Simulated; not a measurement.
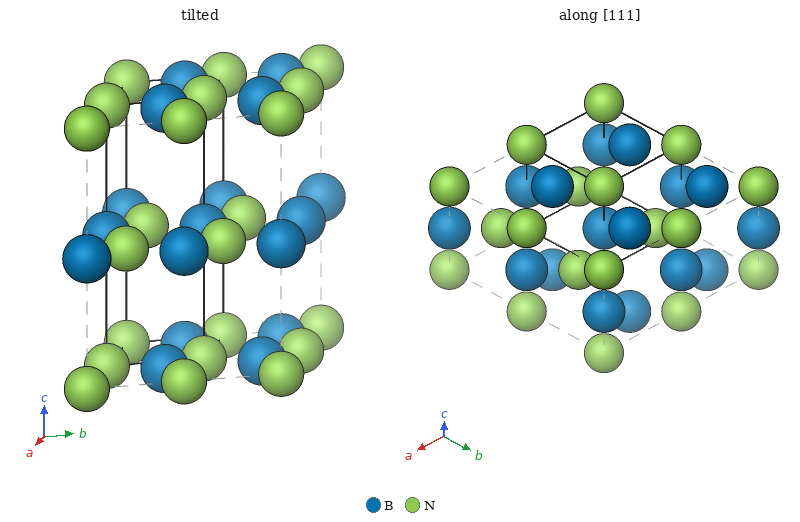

Spheres-only drawing of the structure, looking slightly off an axis and along [111]. Solid lines give the conventional unit cell, repeated here 2×2×1 times. Cell: a = 2.507 Å, b = 2.507 Å, c = 6.532 Å, α = 90.00°, β = 90.00°, γ = 120.00°.

This is BN. The structure has P-6m2 (No. 187) symmetry and a primitive hexagonal lattice. There are 4 atoms in the cell: 2 B, 2 N. B bonds to three N in a trigonal planar arrangement at about 1.4 Å. The coordination shell of N holds three B in a trigonal planar arrangement at about 1.4 Å.

The starting point was a structure as deposited in the Crystallography Open Database. The picture shows the end point of a geometry optimisation with DFT, PBE-D4, plane waves, PAW.

The PBE-D4 relaxation behind this (4 atoms in its input) needed 15 s on 2 threads (processor not recorded). The program was a development build.
